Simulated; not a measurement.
FeO

Input

```
crystal:
  lattice:
    - [2.8685984254, -0.0011402882, -0.0263232896]
    - [0.0026568262, 4.9491056519, -0.0519223275]
    - [0.0524266202, 1.7105104544, 5.4469937458]
  atoms:
    - { symbol: Fe, position: [0.5, 0.0, 0.5], spin: -3.6 }
    - { symbol: Fe, position: [0.0, 0.5, 0.5], spin: -3.6 }
    - { symbol: Fe, position: [0.0, 0.0, 0.0], spin: 3.6 }
    - { symbol: Fe, position: [0.5, 0.5, 0.0], spin: 3.6 }
    - { symbol: O, position: [-6.2161e-06, 0.7500044222, 0.74998077] }
    - { symbol: O, position: [0.4999890774, 0.7500077124, 0.2499759744] }
    - { symbol: O, position: [1.0000062161, 0.2499955778, 0.25001923] }
    - { symbol: O, position: [0.5000109226, 0.2499922876, 0.7500240256] }
basis:
  ecutwfc: 420
kpoints:
  mp_grid: { grid: [12, 8, 8] }
hamiltonian:
  xc: pbe
scf:
  occupations: { method: gaussian, width: 0.1 }
output:
  forces: true
  stress: true
  eigenvalues: true
  populations: true
  write_density: true
  write_potential: true
  elf: true
  volumetric_format: npy
magnetization:
  spin_polarized: true
relax:
  adjacent_minimum: "off"
  f_tol: 0.005
  max_steps: 80
  cell: { stress_tol: 0.05 }
```

Run with:

```sh
dft run input.yaml --threads 2 --pin off --max-ram 5120MiB --backend cpu --events-out ev --progress --plain --runs-dir out
```

The fields are those of the run's last geometry, not of the input's.

Space group R-3m; a cell that goes back to a database of computed crystals (as listed there, or changed since), not necessarily the ambient phase; spin-polarised.

These are results of an electronic-structure code, DFT PBE, scalar-relativistic, plane waves, PAW, not measurements.

In a PAW calculation such maps are meaningful between the atoms, not at the nuclei.

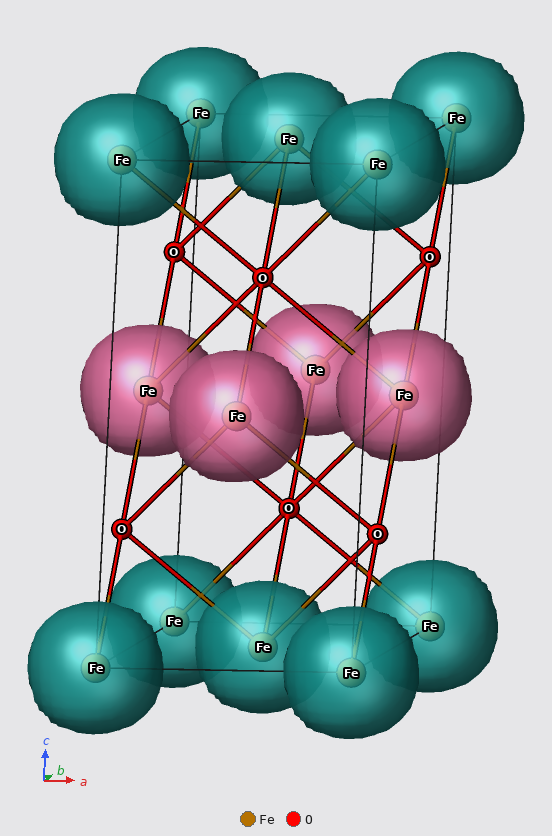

Figure 1. Isosurfaces of the spin density (up minus down) at +0.4 (teal) and −0.4 e/Å³ (pink), seen slightly off an axis. Sticks mark near contacts.

Question: Which atoms carry the moments, and with what signs?

Answer: The largest spin moments sit on Fe: +3.3 μB (×2) and −3.3 μB (×2) in one cell of 8 atoms: antiferromagnetic in this solution, which needn't be the ground state, with nearest magnetic neighbours parallel and the sign changing further off. The cell of the calculation (8 atoms) carries 0.0 μB of net spin moment.

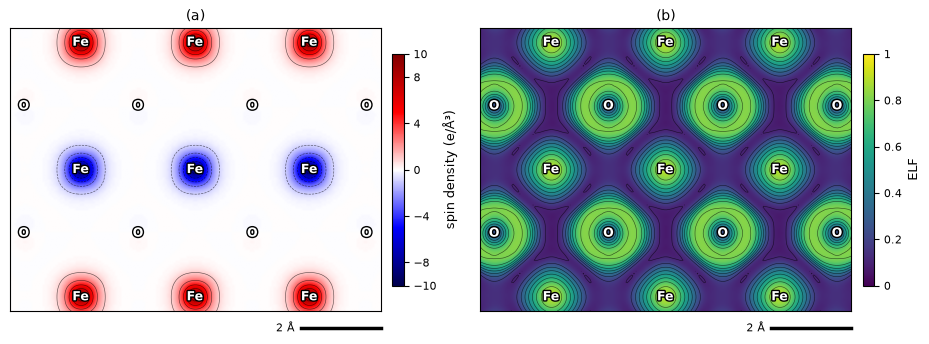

Figure 2. (a) spin density; (b) electron localisation function on the (011) plane of the calculation cell.

Question: Describe what can be read from this map.

Answer: Atoms in the plane: Fe and O. Fe–O (2.14 Å): the ELF peaks at about 0.80 in the valence shell of O, 0.6 Å from its nucleus, and is about 0.15 at the midpoint (no shared electron pair shows on this line). The features right at Fe lie inside the PAW spheres, where the map follows smoothed inner orbitals and isn't to be read closely.

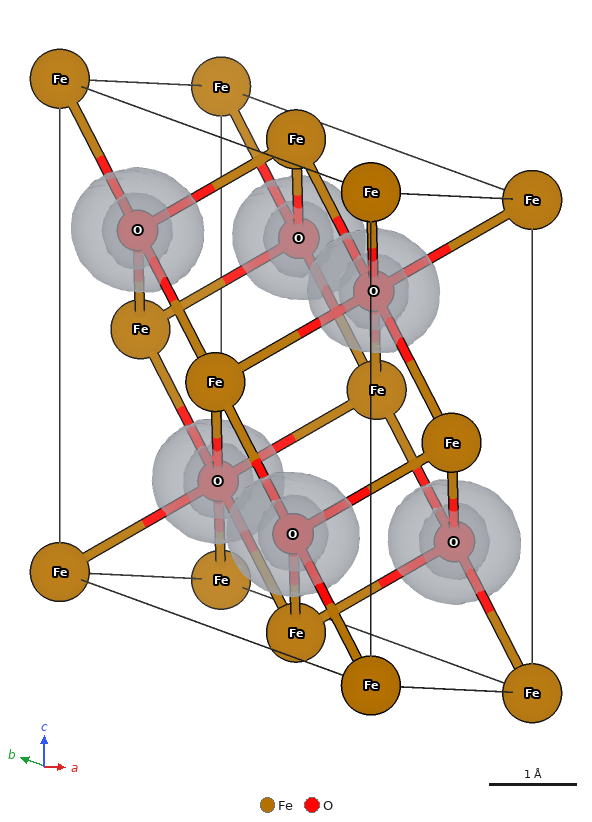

Figure 3. Isosurface of the electron localisation function at 0.75 (grey), seen at an oblique angle. Only the valence region is drawn (cores and ρ < 0.01 e/Å³ removed). Sticks mark near contacts.

Question: Describe the localisation domains.

Answer: The surface consists of four regions wrapped around O (the valence shell of each), counted in one cell of 8 atoms. Any copies at cell faces, edges or corners count once.

Question: Metal or insulator at this level of theory?

Answer: It has no gap at the Fermi level in this calculation; for some compounds with open d or f shells that is a failure of the functional, or of the magnetic order tried, and not a property.

Timing: the PBE cell relaxation behind this (8 atoms in its input) took 13 min (wall time) on 2 threads of Arm Neoverse V1. The host was shared with other jobs. The program was a development build.
